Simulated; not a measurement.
## TaN: single-point calculation (part 3 of 3)

The same run, continued: TaN (6 atoms in the cell); DFT, PBE, plane waves, PAW, spin-polarised; cutoff 420 eV, 6×6×8 k-mesh, Gaussian smearing of 0.05 eV, collinear spins. The structure derives from an entry of the Crystallography Open Database. Some settings of this run were made unusual or wrong on purpose.

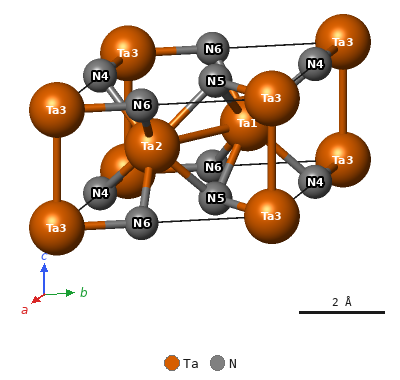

*The structure as given in the input (ball-and-stick view of the cell of the calculation, seen slightly off an axis; atoms are numbered from 1 in the order of the input). An atom can appear more than once, as a periodic image.*

```
the search or the solves at the SCF's close seem to have found levels that the self-consistency loop had missed (the run counts 2). By its estimate they hold under 1e-12 electrons; where the run keeps them, the occupations were computed again with them
WARN: the starting moments were not kept: the SCF closed with an absolute magnetisation of 1.2e-5 μB, where they sum to 6 μB in size (3 sites). That is at most 0.1 of that sum. Measured as dr2_m measures the in/out step, that magnetisation stands 1.0e-11 eV from none, at or under the dr2_threshold of 1.0e-7 eV: it is no larger than a step whose dr2_m would equal this threshold. The system may hold no moment; this SCF shows only that its start led to no more than that. To try another start: raise the starting moments (crystal.atoms[].spin, magnetization.per_species, magnetization.initial_magnetization, or on a non-collinear deck that types none of these the spinor_matrix: blocks that start its atoms; where the total moment is fixed, keep their sum and leave initial_magnetization as it is; typed ones take the place of any that the run laid by itself, positive ones on a crystal's lanthanoids without a Hubbard term where scf.initial_density.shell_occupations: [] is typed) or, if the notice of its spin-set hold's release reads "site moments contracting" or "site moments show no strong build", lengthen the hold (scf.mixing.spin_hold: { on: { confirm: 4 } }). Each may lead to a state that holds a moment. A second SCF, from the converged charge density, with the starting moments and any scf.initial_density.shell_occupations laid on it anew, would have followed, and was not run: the deck does not ask for one (magnetization.retry_lost_moments is false, the default). To let it run, set magnetization.retry_lost_moments: true and run the deck again, where that key's refused combinations let it; where memory then withholds it, that run's warning says so.
SCF converged after 39 iterations
Magnetization: 0.0000 μB (27.0000 up, 27.0000 down)
Absolute magnetization: 0.0000 μB (∫|ρ↑−ρ↓|, with the PAW one-centre terms)
Spin contamination: 0.0000 ħ² per cell (⟨S²⟩ above its minimum at these occupations)
Per-site moments (μB) at R_I (Å): [(1.1255526791727107e-6, 0.8917734286947537), (1.1255526790401066e-6, 0.8917734286947537), (-8.314911343049958e-7, 0.8433066084520471), (-1.0447759143500673e-6, 0.8433066084520473), (-1.0447759143444436e-6, 0.8433066084520471), (-1.044775914305769e-6, 0.8433066084520473)]
Free energy (F): -30955.758816 eV
Harris-Foulkes:  -30955.758816 eV  (|F-HF|=2.91e-11)
Internal energy: -30955.758685 eV  (E = F + TS)
E sigma→0 (E₀):  -30955.758751 eV
Entropy (-TS):   -0.000131 eV (-0.022 meV/atom)
Fermi energy:    19.889530 eV
--- Per-component energies (eV) ---
  E_band       = -217.951914
  E_kinetic    = 1498.920906
  E_local      = -2031.634616  (includes V_loc(G=0)·N_el)
  E_nonlocal   = 180.295562
  E_hartree    = 689.673421
  E_xc         = -839.311262
  E_vxc        = -846.365951  (∫ρ·V_xc dr)
  E_paw        = -25573.168691  (= ΣΔE_a)
  E_vpaw       = -398.515270  (= ΣTr[D̂ρ^β])
  E_aug_tail   = 0.000881  (compensation charges beyond the density's cutoff)
  E_ewald      = -4880.534887
  E_smearing   = -0.000131  (= −TS)
  E_closure    = 0.000000  (closes the sum)
  Σ components = -30955.758816   (vs F -30955.758816, Δ=0.00e0)
--- Forces (eV/Å), atoms counted from 1 ---
  atom   1  Ta     0.00000000    -0.00000000     0.00000000
  atom   2  Ta     0.00000000     0.00000000    -0.00000000
  atom   3  Ta    -0.00000000     0.00000000    -0.00000000
  atom   4  N     -0.01282974     0.00000000     0.00000000
  atom   5  N      0.00641487     0.01111088     0.00000000
  atom   6  N      0.00641487    -0.01111088     0.00000000
  max |Σ_I F_I| component: 2.41e-16 eV/Å
--- Stress (GPa, compression-positive) ---
        4.899007      -0.000000      -0.000000
       -0.000000       4.899007       0.000000
       -0.000000       0.000000       4.918511
  P = ⅓ Tr σ = 4.9055 GPa (49.055 kbar)
--- Band table (eV; the first three rows and the last of 70) ---
  k-point 0 ↑: bands = ["-49.6369", "-49.5925", "-48.9931", "-16.4542", "-16.4542", "-16.1026", "-16.1026", "-15.9274", "-15.8204", "-15.6621", "-15.6621", "-15.0338", "1.3853", "4.0748", "4.0748", "10.3513", "13.1582", "13.1582", "13.2506", "13.9969", "13.9969", "14.7012", "14.7012", "15.4722", "16.4015", "17.7947", "18.8071", "18.8071", "20.3665", "20.3665", "21.5213", "21.6666", "21.6666", "22.2328", "22.9346", "22.9346"]
  k-point 1 ↑: bands = ["-49.6302", "-49.5860", "-48.9873", "-16.4324", "-16.4324", "-16.0797", "-16.0797", "-16.0621", "-15.9406", "-15.6601", "-15.6601", "-15.1377", "1.6766", "3.9943", "3.9943", "10.8664", "12.8884", "12.8884", "13.4737", "13.8825", "13.8825", "14.6103", "14.6103", "14.7011", "16.9629", "18.2707", "18.2707", "18.5077", "21.0363", "21.0363", "21.7099", "21.7099", "21.7779", "22.5225", "23.0184", "23.0184"]
  k-point 2 ↑: bands = ["-49.6138", "-49.5703", "-48.9731", "-16.3791", "-16.3791", "-16.3751", "-16.2219", "-16.0214", "-16.0214", "-15.6582", "-15.6582", "-15.3817", "2.4210", "3.7899", "3.7899", "12.1909", "12.3174", "12.3174", "12.7156", "13.5272", "13.5272", "14.5149", "14.5149", "14.5790", "17.7604", "17.7604", "18.5486", "20.1179", "21.1763", "21.1763", "21.9221", "21.9221", "22.5079", "23.2558", "23.4218", "23.4218"]
  k-point 34 ↓: bands = ["-49.5692", "-49.5692", "-48.9530", "-16.7114", "-16.7114", "-16.3670", "-16.1169", "-16.1169", "-15.8817", "-15.6879", "-15.6510", "-15.6510", "3.1567", "3.8360", "3.8360", "11.5921", "11.5921", "12.4263", "12.4263", "12.7649", "12.9231", "13.1401", "15.6946", "15.6946", "17.1822", "17.1822", "18.0278", "22.2381", "22.2381", "22.2878", "22.3586", "22.3586", "23.4623", "23.7806", "23.7806", "25.9538"]
```

The run was set up as follows.

### Input file
```yaml
crystal:
  lattice:
    - [5.201560116206, -5.005351317731e-11, 0.0]
    - [-2.60078005806, 4.504683199971, 0.0]
    - [0.0, 0.0, 2.904779771304]
  atoms:
    - { symbol: Ta, position: [0.3333333333333, 0.6666666666667, 0.5], spin: 2.0 }
    - { symbol: Ta, position: [0.6666666666667, 0.3333333333333, 0.5], spin: 2.0 }
    - { symbol: Ta, position: [1.391072800691e-20, 1.545788150397e-31, 0.0], spin: -2.0 }
    - { symbol: "N", position: [0.3930320156224, 1.258403194471e-20, 0.0] }
    - { symbol: "N", position: [0.6069679843776, 0.6069679843776, 0.0] }
    - { symbol: "N", position: [0.0, 0.3930320156224, 0.0] }
basis:
  ecutwfc: 420
  ecutrho_ratio: 4
kpoints:
  mp_grid: { grid: [6, 6, 8] }
hamiltonian:
  xc: pbe
scf:
  occupations: { method: gaussian, width: 0.05 }
  mixing: { algorithm: anderson, beta: 0.005, ndim: 1 }
  max_iter: 100
output:
  forces: true
  stress: true
magnetization:
  spin_polarized: true
```

Run as:
```bash
dft run input.yaml --threads 4 --pin off --max-ram 8192MiB --backend cpu --events-out ev --progress --plain --runs-dir out
```

### Outcome

```csv
quantity,value
outcome,converged
space group (tolerance 0.01 Å),P-62m (189)
electrons treated,54
free energy,−30955.7588 eV
Fermi energy,19.890 eV
net moment of the cell,0.00 μB
integrated absolute moment,0.00 μB
pressure,4.91 GPa
largest force (length of the vector),0.013 eV/Å
hardware,"4 threads of Arm Neoverse V2, 24 GiB of memory available, shared host"
wall time,44 s (CPU time 2.8 min)
peak memory,0.65 GiB
```

This input holds a deliberate fault: mixing far too weak (`scf.mixing`). The run converged; whether the setting changed the result can't be told without a sound run beside it. The program warns: starting moments were lost or changed.
